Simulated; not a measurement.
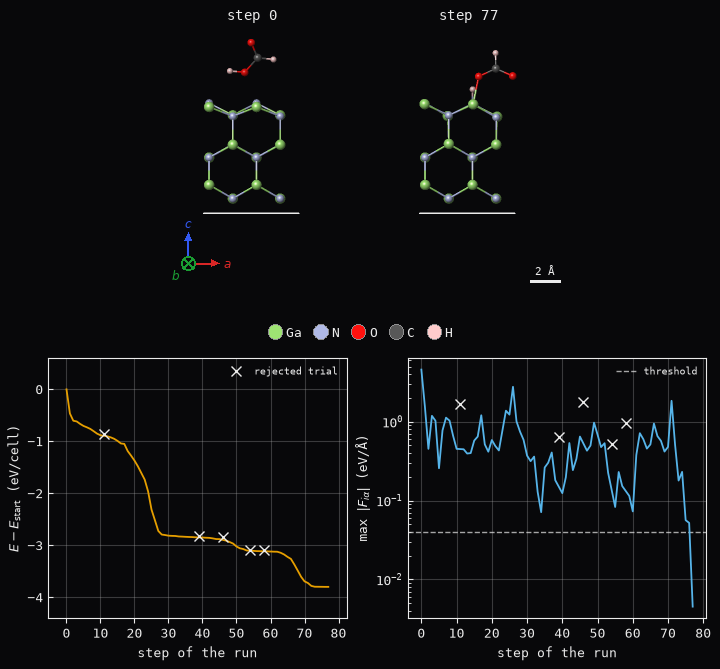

First and last geometry of a constrained relaxation of a slab of composition Ga$_{12}$H$_{2}$CN$_{12}$O$_{2}$ (cut from the P6_3mc phase), with the history of the run. The picture is a ball-and-stick view of the cell of the calculation, outlined in the plane, without the vacuum (origin shifted), seen along the b axis.

Case: 1 HCOOH a cell, tilted, over a bridge N-N site. The slab is the (1 0 0) face of GaN with HCOOH on it. 12 atoms are held fixed.

The calculation used DFT PBE+D3(BJ), scalar-relativistic, plane waves, PAW. Settings: plane-wave cutoff 420 eV; k-point mesh 3 × 3 × 1; occupations gaussian; smearing width 0.05 eV; no spin polarisation; dipole correction; atoms relaxed in a fixed cell; force threshold 0.04 eV/Å; at most 100 steps.

**Did the run converge, and what did it change?**

It converged. The energy falls by 3.798 eV per cell of the calculation in 72 accepted moves (77 points after the start). The largest force component left free by the constraints goes from 4.6 to 0.0045 eV/Å. The line search rejected the trial steps at points 11, 39, 46, 54, 58 of the run, counted from 0. An O atom moves most: 3.83 Å at 54° to the normal (−c side). Largest moves by element: O 3.83 Å, H 2.48 Å, C 1.86 Å, Ga 0.25 Å, N 0.07 Å. The lattice vectors keep their values. Some distances before and after: Ga–O 5.713 → 2.032 Å, H–N 3.162 → 1.026 Å, H–O 1.013 → 2.585 Å, Ga–O 3.250 → 1.993 Å. New near contacts form, among them: Ga–O (3.25 → 1.99 Å), Ga–O (5.71 → 2.03 Å), H–N (3.16 → 1.03 Å). Near contacts open, among them: H–O (1.01 → 2.58 Å). Bond angles that change, for instance: O–C–O 120.3° → 129.7°, N–Ga–N 118.5° → 109.4°, Ga–N–Ga 99.5° → 107.5°.

Limits of the set-up: the periodic images lie only 5.2 Å apart, so the values are limited by the cell's size.

Run time: the PBE+D3(BJ) relaxation behind this (29 atoms in its input) took 32 min on 4 threads of Intel Xeon Platinum 8259CL (Skylake/Cascade Lake), with a peak memory of 2.8 GiB. Command: `dft run input.yaml --threads 4 --pin off --max-ram 10240MiB --backend cpu --events-out ev --progress --plain --runs-dir out`. The host was shared, and the program was a development build.
